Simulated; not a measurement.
Geometry relaxation, with input and output: KNbO3 (part 2 of 2)

The same run, continued: KNbO3 (P4mm, 5 atoms in the cell); DFT r2SCAN, scalar-relativistic, plane waves, PAW, spin-polarised; cutoff 500 eV, 6×6×6 k-mesh, Gaussian smearing of 0.05 eV, collinear spins. The structure derives from an entry of the Crystallography Open Database.

Geometry of the input (Å; fractional positions):
```
3.9564  0.0000  0.0000
0.0000  3.9564  0.0000
0.0000  0.0000  4.1318
K  0.0000  0.0000  0.0112
Nb 0.5000  0.5000  0.4941
O  0.5000  0.5000  0.0524
O  0.5000  0.0000  0.5421
O  0.0000  0.5000  0.5421
```

**What the program printed, continued**
```
relax step   5: F+E_penalty+E_count = -7817.93558769 eV  Δ(F+E_penalty+E_count) = -7.035e-4 eV  max|allowed force component| = 1.344e-2 eV/Å  Δτ_max = 0.0108 Å  P = +0.427 GPa  Ω = 64.675 Å³  energy of the carried Pulay correction = +1.055e-17 eV  fix = [volume]  reactions: volume +0.427 GPa  (9 SCF iters, dr2 threshold 2.54e-7 eV, accepted)
preconditioner: auto → Resta (q_TF=auto, 2.518 Å⁻¹)  ε∞=4.3  [insulator: Δε(μ)=2.006 eV  Ē_g=13.854 eV  σ=0.050 eV  W_gap=1.00  n_scr=18 (ndim 8)  ℏωp=25.3 eV  f_vac=0.015  D(μ)=0.00/eV (n_scr^D=0)  ε∞_Penn≈4.3]
spin=Collinear: Resta preconditioning applied to the charge; magnetization (m = ρ↑ − ρ↓) channel mixes plain (no charge-response kernel on spin).
the starting moments were not kept: the SCF closed with an absolute magnetisation of 2.8e-8 μB, where they sum to 0.05 μB in size (1 site). That is at most 0.1 of that sum. Measured as dr2_m measures the in/out step, that magnetisation stands 2.6e-16 eV from none, at or under the dr2_threshold of 1.1e-8 eV: it is no larger than a step whose dr2_m would equal this threshold.
SCF 6 converged in 8 iterations: F = -7817.935595 eV  dr2 = 3.91e-9
relax step   6: F+E_penalty+E_count = -7817.93559467 eV  Δ(F+E_penalty+E_count) = -6.981e-6 eV  max|allowed force component| = 3.930e-4 eV/Å  Δτ_max = 0.0006 Å  P = +0.447 GPa  Ω = 64.675 Å³  energy of the carried Pulay correction = +3.165e-17 eV  fix = [volume]  reactions: volume +0.447 GPa  (8 SCF iters, dr2 threshold 1.13e-8 eV, accepted)
Basis set: ecut = 500 eV, 1639 PW (Γ), exchange–correlation on 120×120×120 points (64 copies of the dense FFT grid, shifted against one another)
Initial wavefunctions: pseudopotential atomic-orbital guess (no wavefunctions were taken with the density)
iter 1 solved again at ethr=9.81e-8 eV; its pass at ethr=3.10e-3 eV (dr2=3.92e-5 eV) is discarded
SCF iter   1: F=—  HF=-7817.935581 eV  |F-HF|=—  |Δ(HF+E_count)|=         —  Δρ=2.98e-5 (↑2.98e-5 ↓2.98e-5)  dr2=5.58e-7  dr2_τ=8.92e-8  dr2_m=6.97e-15  M=0.000 μB ∫|m|=0.000 μB  β_m=0.30  ethr=9.81e-8  ⟨swp⟩=3.0  Hψ=15062  notcnv=0
preconditioner: auto → Resta (q_TF=auto, 2.518 Å⁻¹)  ε∞=4.3  [insulator: Δε(μ)=2.004 eV  Ē_g=13.853 eV  σ=0.050 eV  W_gap=1.00  n_scr=18 (ndim 8)  ℏωp=25.3 eV  f_vac=0.015  D(μ)=0.00/eV (n_scr^D=0)  ε∞_Penn≈4.3]
spin=Collinear: Resta preconditioning applied to the charge; magnetization (m = ρ↑ − ρ↓) channel mixes plain (no charge-response kernel on spin).
SCF iter   2: F=—  HF=-7817.935585 eV  |F-HF|=—  |Δ(HF+E_count)|=   4.44e-6  Δρ=2.07e-5 (↑2.07e-5 ↓2.07e-5)  dr2=2.34e-7  dr2_τ=1.41e-7  dr2_m=1.28e-15  M=0.000 μB ∫|m|=0.000 μB  β_m=0.30  ethr=1.40e-9  ⟨swp⟩=2.7  Hψ=3446  notcnv=0  κ⁻¹=1.0e0(r=1)
SCF iter   3: F=—  HF=-7817.935586 eV  |F-HF|=—  |Δ(HF+E_count)|=   7.19e-7  Δρ=1.65e-5 (↑1.65e-5 ↓1.65e-5)  dr2=1.20e-7  dr2_τ=8.26e-8  dr2_m=1.36e-15  M=0.000 μB ∫|m|=0.000 μB  β_m=0.30  ethr=5.85e-10  ⟨swp⟩=1.1  Hψ=2090  notcnv=0  κ⁻¹=6.6e-3(r=2)
SCF iter   4: F=—  HF=-7817.935587 eV  |F-HF|=—  |Δ(HF+E_count)|=   1.04e-6  Δρ=8.62e-6 (↑8.62e-6 ↓8.62e-6)  dr2=1.73e-8  dr2_τ=2.42e-8  dr2_m=1.79e-15  M=0.000 μB ∫|m|=0.000 μB  β_m=0.30  ethr=3.00e-10  ⟨swp⟩=2.3  Hψ=2960  notcnv=0  κ⁻¹=3.0e-3(r=3)
SCF iter   5: F=—  HF=-7817.935587 eV  |F-HF|=—  |Δ(HF+E_count)|=   4.45e-7  Δρ=2.17e-6 (↑2.17e-6 ↓2.17e-6)  dr2=5.26e-9  dr2_τ=6.91e-10  dr2_m=3.51e-16  M=0.000 μB ∫|m|=0.000 μB  β_m=0.30  ethr=4.33e-11  ⟨swp⟩=2.0  Hψ=3680  notcnv=0  κ⁻¹=5.9e-4(r=4)
SCF iter   6: F=—  HF=-7817.935587 eV  |F-HF|=—  |Δ(HF+E_count)|=   1.47e-8  Δρ=6.00e-7 (↑6.00e-7 ↓6.00e-7)  dr2=1.14e-9  dr2_τ=2.28e-11  dr2_m=5.95e-17  M=0.000 μB ∫|m|=0.000 μB  β_m=0.30  ethr=1.31e-11  ⟨swp⟩=2.0  Hψ=3225  notcnv=0  κ⁻¹=2.3e-5(r=5)
SCF iter   7: F=—  HF=-7817.935587 eV  |F-HF|=—  |Δ(HF+E_count)|=  6.38e-10  Δρ=5.28e-7 (↑5.28e-7 ↓5.28e-7)  dr2=9.33e-10  dr2_τ=1.87e-11  dr2_m=4.57e-17  M=0.000 μB ∫|m|=0.000 μB  β_m=0.30  ethr=2.85e-12  ⟨swp⟩=1.0  Hψ=2080  notcnv=0  κ⁻¹=2.5e-6(r=6)
SCF iter   8: F=—  HF=-7817.935587 eV  |F-HF|=—  |Δ(HF+E_count)|=   1.31e-9  Δρ=3.46e-7 (↑3.46e-7 ↓3.46e-7)  dr2=4.44e-10  dr2_τ=7.47e-12  dr2_m=9.64e-18  M=0.000 μB ∫|m|=0.000 μB  β_m=0.30  ethr=2.33e-12  ⟨swp⟩=2.5  Hψ=3324  notcnv=0  κ⁻¹=6.3e-7(r=7)
SCF iter   9: F=—  HF=-7817.935587 eV  |F-HF|=—  |Δ(HF+E_count)|=  4.68e-10  Δρ=1.39e-7 (↑1.39e-7 ↓1.39e-7)  dr2=6.93e-11  dr2_τ=7.62e-13  dr2_m=1.98e-18  M=0.000 μB ∫|m|=0.000 μB  β_m=0.30  ethr=1.11e-12  ⟨swp⟩=2.0  Hψ=3602  notcnv=0  κ⁻¹=2.9e-7(r=8)
SCF iter  10: F=-7817.935587 eV  HF=-7817.935587 eV  |F-HF|=4.55e-12  |Δ(HF+E_count)|=  3.64e-12  Δρ=4.06e-8 (↑4.06e-8 ↓4.06e-8)  dr2=4.38e-12  dr2_τ=1.39e-13  dr2_m=9.74e-19  M=0.000 μB ∫|m|=0.000 μB  ethr=1.00e-12  ⟨swp⟩=2.2  Hψ=6132  notcnv=0
the starting moments were not kept: the SCF closed with an absolute magnetisation of 8.0e-10 μB, where they sum to 0.05 μB in size (1 site). That is at most 0.1 of that sum. Measured as dr2_m measures the in/out step, that magnetisation stands 1.4e-19 eV from none, at or under the dr2_threshold of 2.0e-10 eV: it is no larger than a step whose dr2_m would equal this threshold.
SCF 7 converged in 10 iterations: F = -7817.935587 eV  dr2 = 4.38e-12
relax step   7: F+E_penalty+E_count = -7817.93558721 eV  Δ(F+E_penalty+E_count) = +7.466e-6 eV  max|allowed force component| = 4.019e-4 eV/Å  Δτ_max = 0.0000 Å  P = +0.446 GPa  Ω = 64.675 Å³  fix = [volume]  reactions: volume +0.446 GPa  stress off target by 8.02e-3 GPa on what of the cell is left free  SCF on the basis re-selected at this cell (its energy is not comparable with the rows above)  (10 SCF iters)
```

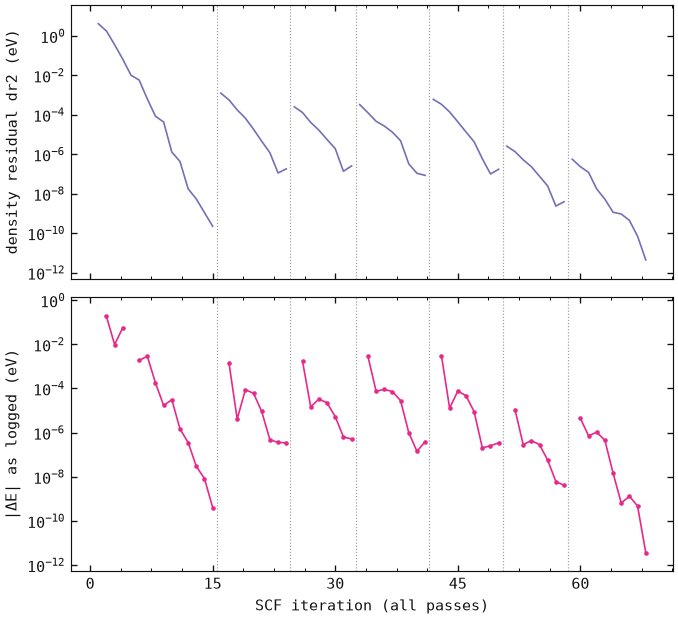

Figure 1. Convergence of the self-consistent field: density residual dr2 and size of the energy change against the SCF iteration. The dotted lines part the SCF passes of the relaxation: geometry steps, rejected trials and re-solves on a re-selected basis. The 7 passes take 8 to 15 iterations each, 68 in all.

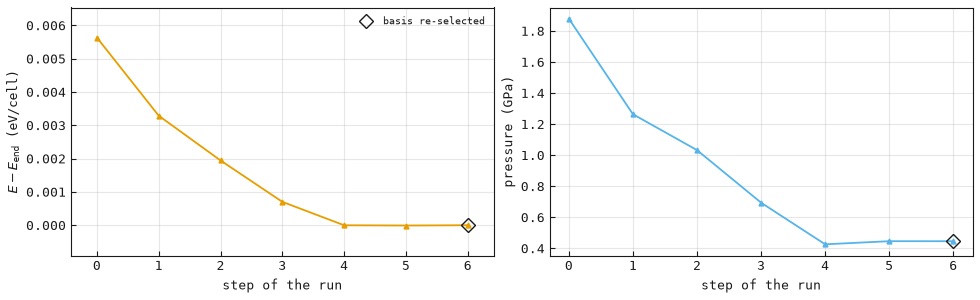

Figure 2. Progress of the relaxation, step by step (the first geometry is step 0 here and step 1 in the log).

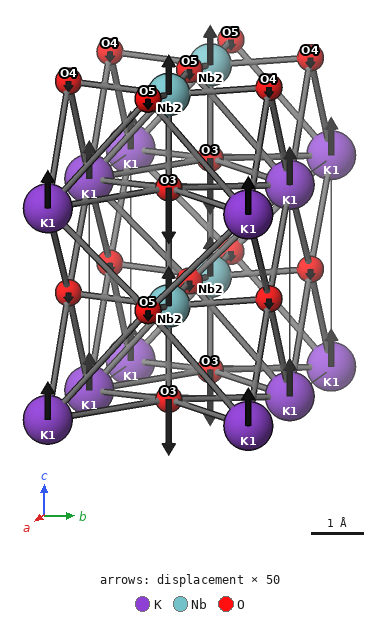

Figure 3. The starting structure with the displacements (without the part carried along by the change of the cell) as black arrows, magnified 50 times (ball-and-stick view of the cell of the calculation, repeated 2 × 1 × 2, seen slightly off an axis). O3 moves most relative to the cell: 0.022 Å. By element the largest moves are O 0.022 Å, Nb 0.016 Å, K 0.015 Å. The drawn cell changes at constant volume: a = b 3.956 → 3.973 Å (+0.4 %), c 4.132 → 4.097 Å (−0.8 %). Among the contacts that change: Nb2–O3 2.307 → 2.250 Å, K1–O4 2.954 → 2.931 Å, K1–O3 2.803 → 2.813 Å, Nb2–O4 1.988 → 1.994 Å. The space group stays P4mm (No. 99). The energy falls by 5.6 meV per cell of the calculation in 5 geometry steps. Largest force component: 0.34 eV/Å at the start, 0.0004 eV/Å at the end. Pressure: 1.88 GPa at the start and 0.45 GPa at the end. A last SCF at the same geometry on a re-selected plane-wave basis shifts the energy by +0.0 meV per cell of the calculation. (Atoms are counted from 1 in the order of the input.)

```
basis re-selected at this cell: Δ(F+E_penalty+E_count) = +7.466e-6 eV, ΔP = -0.000 GPa vs the last step (what re-selecting the basis moved, of the pressure what is left beyond the Pulay correction that the steps carried, after the strain that the cell walked since its last selection, with what the two solves' SCF thresholds leave and, on support functions, any second-order correction that the steps lacked; it is no measure of the basis error at this ecutwfc). The dense FFT grid was sized anew with the basis: this SCF ran on 30×30×30 points, the steps before it on 30×30×32, so part of this shift can come from that change (see relax.cell in the input reference). This SCF's stress stands 8.02e-3 GPa from its target on what of the cell is left free (relax.cell.stress_tol is 1.00e-1 GPa) and its largest allowed force component is 4.02e-4 eV/Å (relax.f_tol is 1.00e-2 eV/Å): within both
SCF converged after 10 iterations
Stability not checked: this state was not tested for a lower state beside it, because the mixer in use, unlike msr1, does not test its closes by its own steps (another_mixer; see scf.mixing.algorithm and scf.lower_state_search)
Magnetization: 0.0000 μB (20.0000 up, 20.0000 down)
Absolute magnetization: 0.0000 μB (∫|ρ↑−ρ↓|, with the PAW one-centre terms)
Spin contamination: 0.0000 ħ² per cell (⟨S²⟩ above its minimum at these occupations)
Per-site moments (μB) at R_I (Å): [(4.274397010164978e-12, 1.1458194568933509), (9.597753568699488e-11, 0.7620431210137835), (-9.181961163721161e-11, 0.7620431210137835), (-1.0764887059315243e-10, 0.8227073139594568), (-1.0764884769723523e-10, 0.8227073139594568)]
Free energy (F): -7817.935587 eV
Harris-Foulkes:  -7817.935587 eV  (|F-HF|=4.55e-12)
Internal energy: -7817.935587 eV  (E = F + TS)
E sigma→0 (E₀):  -7817.935587 eV
Fermi energy:    9.015291 eV
--- Per-component energies (eV) ---
  E_band       = -260.937443
  E_kinetic    = 1177.789804
  E_local      = -2400.976322  (includes V_loc(G=0)·N_el)
  E_nonlocal   = 267.927519
  E_hartree    = 815.987126
  E_xc         = -526.034293
  E_vxc        = -742.616112  (∫ρ·V_xc dr)
  E_paw        = -4355.862142  (= ΣΔE_a)
  E_vpaw       = -241.197448  (= ΣTr[D̂ρ^β])
  E_aug_tail   = 0.003069  (compensation charges beyond the density's cutoff)
  E_vtau       = 46.157816  (kinetic-family band-sum trace: ∫τ·v_τ [+ j·A + Jᵃ·Aᵃ] dr)
  E_ewald      = -2796.285909
  E_core_change = -0.484439  (= ΣΔE_core)
  E_smearing   = -0.000000  (= −TS)
  E_closure    = 0.000000  (closes the sum)
  Σ components = -7817.935587   (vs F -7817.935587, Δ=0.00e0)
--- Forces (eV/Å), atoms counted from 1 ---
  atom   1  K      0.00000000     0.00000000    -0.00028142
  atom   2  Nb    -0.00000000     0.00000000    -0.00033536
  atom   3  O     -0.00000000     0.00000000     0.00043725
  atom   4  O     -0.00000000     0.00000000     0.00017825
  atom   5  O      0.00000000    -0.00000000     0.00017825
  max |Σ_I F_I| component: 1.77e-4 eV/Å
--- Stress (GPa, compression-positive) ---
        0.450441      -0.000000       0.000000
       -0.000000       0.450441       0.000000
        0.000000       0.000000       0.438406
  P = ⅓ Tr σ = 0.4464 GPa (4.464 kbar)
--- Band table (eV; the first three rows and the last of 80) ---
  k-point 0 ↑: bands = ["-48.5847", "-24.0532", "-23.9017", "-23.9017", "-20.5017", "-10.2127", "-9.8175", "-9.7584", "-3.2896", "-3.2722", "-3.2722", "5.6145", "5.6827", "5.6827", "6.3020", "6.3020", "6.7309", "6.8101", "7.1089", "7.1089", "10.0181", "10.7630", "10.7630", "13.9922", "14.0349", "15.3105"]
  k-point 1 ↑: bands = ["-48.5843", "-24.0827", "-23.9008", "-23.9008", "-20.4958", "-10.1826", "-9.8134", "-9.6079", "-3.2655", "-3.2655", "-3.2542", "4.8889", "5.5254", "5.5254", "6.1629", "6.1629", "6.4659", "6.6312", "7.1329", "7.1329", "10.0415", "11.2313", "11.2313", "13.9980", "14.9497", "15.8193"]
  k-point 2 ↑: bands = ["-48.5835", "-24.1406", "-23.8989", "-23.8989", "-20.4841", "-10.1859", "-9.8051", "-9.2119", "-3.2520", "-3.2520", "-3.1823", "3.4926", "5.2050", "5.2050", "6.0016", "6.0016", "6.0709", "6.4422", "7.1441", "7.1441", "10.0892", "12.1521", "12.1521", "14.0078", "16.1767", "17.0836"]
  k-point 39 ↓: bands = ["-48.5778", "-24.1534", "-24.0548", "-24.0548", "-20.4515", "-8.9695", "-8.7967", "-8.7967", "-3.5205", "-3.5205", "-3.4842", "2.5018", "2.7105", "3.4789", "3.9609", "4.0680", "4.0680", "7.7523", "7.7523", "8.0124", "13.6496", "13.6496", "13.7615", "17.2644", "17.5691", "17.5691"]
--- Relaxed structure (6 steps of the walk, 6 accepted, 1 SCFs on fresh bases) ---
  F+E_penalty+E_count = -7817.93558721 eV   max|allowed force component| = 4.019e-4 eV/Å   (the final SCF, on the basis selected at the relaxed cell)
  cell:  # Å, volume = 64.6754 Å³
    - [3.9732091901109996, 0.0, 4.2521380030422455e-32]
    - [0.0, 3.9732091901109996, 0.0]
    - [4.4406936107674345e-32, 0.0, 4.096909096814963]
  atoms:
    - { symbol: K, position: [-1.0526840059101313e-33, 0.0, 0.014937075571762503] }
    - { symbol: Nb, position: [0.5, 0.5, 0.4979382050209936] }
    - { symbol: O, position: [0.5, 0.5, 0.04701844590309827] }
    - { symbol: O, position: [0.5, 0.0, 0.5410531367520729] }
    - { symbol: O, position: [3.164136896377262e-34, 0.5, 0.5410531367520729] }
--- Löwdin populations: 5 sites ---
  site symbol       q [e]    m [muB]
     0      K      8.1857     0.0000
     1     Nb     11.4141     0.0000
     2      O      6.7051    -0.0000
     3      O      6.7442    -0.0000
     4      O      6.7442    -0.0000
  spilling = 0.005164 (of n_electrons = 40.000000)
```

**Trajectory as extended XYZ (Å, eV, eV/Å), 7 frames, from step=1 to step=7**
```
5
Lattice="3.9564 0.0000 0.0000 0.0000 3.9564 0.0000 0.0000 0.0000 4.1318" Properties=species:S:1:pos:R:3:forces:R:3 step=1 energy=-7817.92995 pressure_GPa=1.88
K     0.0000    0.0000    0.0464    0.0000   0.0000   0.0193
Nb    1.9782    1.9782    2.0415    0.0000   0.0000   0.2209
O     1.9782    1.9782    0.2167    0.0000   0.0000  -0.3351
O     1.9782    0.0000    2.2399    0.0000   0.0000   0.0475
O     0.0000    1.9782    2.2399    0.0000   0.0000   0.0475
5
Lattice="3.9612 0.0000 0.0000 0.0000 3.9612 0.0000 0.0000 0.0000 4.1217" Properties=species:S:1:pos:R:3:forces:R:3 step=2 energy=-7817.93230 pressure_GPa=1.26
K     0.0000    0.0000    0.0590    0.0000   0.0000  -0.0433
Nb    1.9806    1.9806    2.0321    0.0000   0.0000   0.2622
O     1.9806    1.9806    0.2015    0.0000   0.0000  -0.1364
O     1.9806    0.0000    2.2376    0.0000   0.0000  -0.0411
O     0.0000    1.9806    2.2376    0.0000   0.0000  -0.0411
5
Lattice="3.9638 0.0000 0.0000 0.0000 3.9638 0.0000 0.0000 0.0000 4.1164" Properties=species:S:1:pos:R:3:forces:R:3 step=3 energy=-7817.93364 pressure_GPa=1.03
K     0.0000    0.0000    0.0523    0.0000   0.0000  -0.0008
Nb    1.9819    1.9819    2.0348    0.0000   0.0000   0.1742
O     1.9819    1.9819    0.1998    0.0000   0.0000  -0.0741
O     1.9819    0.0000    2.2361    0.0000   0.0000  -0.0496
O     0.0000    1.9819    2.2361    0.0000   0.0000  -0.0496
5
Lattice="3.9687 0.0000 0.0000 0.0000 3.9687 0.0000 0.0000 0.0000 4.1063" Properties=species:S:1:pos:R:3:forces:R:3 step=4 energy=-7817.93488 pressure_GPa=0.69
K     0.0000    0.0000    0.0500    0.0000   0.0000   0.0312
Nb    1.9843    1.9843    2.0382    0.0000   0.0000   0.0638
O     1.9843    1.9843    0.1965    0.0000   0.0000  -0.0113
O     1.9843    0.0000    2.2290    0.0000   0.0000  -0.0418
O     0.0000    1.9843    2.2290    0.0000   0.0000  -0.0418
5
Lattice="3.9731 0.0000 0.0000 0.0000 3.9731 0.0000 0.0000 0.0000 4.0972" Properties=species:S:1:pos:R:3:forces:R:3 step=5 energy=-7817.93559 pressure_GPa=0.43
K     0.0000    0.0000    0.0606    0.0000   0.0000   0.0030
Nb    1.9865    1.9865    2.0406    0.0000   0.0000  -0.0134
O     1.9865    1.9865    0.1924    0.0000   0.0000   0.0130
O     1.9865    0.0000    2.2170    0.0000   0.0000  -0.0012
O     0.0000    1.9865    2.2170    0.0000   0.0000  -0.0012
5
Lattice="3.9732 0.0000 0.0000 0.0000 3.9732 0.0000 0.0000 0.0000 4.0969" Properties=species:S:1:pos:R:3:forces:R:3 step=6 energy=-7817.93559 pressure_GPa=0.45
K     0.0000    0.0000    0.0612    0.0000   0.0000  -0.0003
Nb    1.9866    1.9866    2.0400    0.0000   0.0000  -0.0003
O     1.9866    1.9866    0.1926    0.0000   0.0000   0.0004
O     1.9866    0.0000    2.2166    0.0000   0.0000   0.0001
O     0.0000    1.9866    2.2166    0.0000   0.0000   0.0001
5
Lattice="3.9732 0.0000 0.0000 0.0000 3.9732 0.0000 0.0000 0.0000 4.0969" Properties=species:S:1:pos:R:3:forces:R:3 step=7 energy=-7817.93559 pressure_GPa=0.45
K     0.0000    0.0000    0.0612    0.0000   0.0000  -0.0003
Nb    1.9866    1.9866    2.0400    0.0000   0.0000  -0.0003
O     1.9866    1.9866    0.1926    0.0000   0.0000   0.0004
O     1.9866    0.0000    2.2166    0.0000   0.0000   0.0002
O     0.0000    1.9866    2.2166    0.0000   0.0000   0.0002
```

**Results in brief**

```csv
quantity,value
outcome,converged
space group (tolerance 0.01 Å),P4mm (99)
electrons treated,40
free energy,−7817.9356 eV
Fermi energy,9.015 eV
gap on the k-point mesh,2.01 eV
net moment of the cell,0.00 μB
integrated absolute moment,0.00 μB
pressure,0.45 GPa
final volume,64.68 Å³
largest force (length of the vector) at the end,under 0.001 eV/Å
final cell,"a = 3.973 Å, b = 3.973 Å, c = 4.097 Å, α = 90.00°, β = 90.00°, γ = 90.00°"
wall time,2.3 min (CPU time 7.1 min)
peak memory,0.61 GiB
```

Warnings of the run: starting moments were lost or changed.

Hardware: 4 threads of Intel Xeon at 2.5 GHz (Skylake/Cascade Lake). The host was shared with other jobs. The program was a development build.
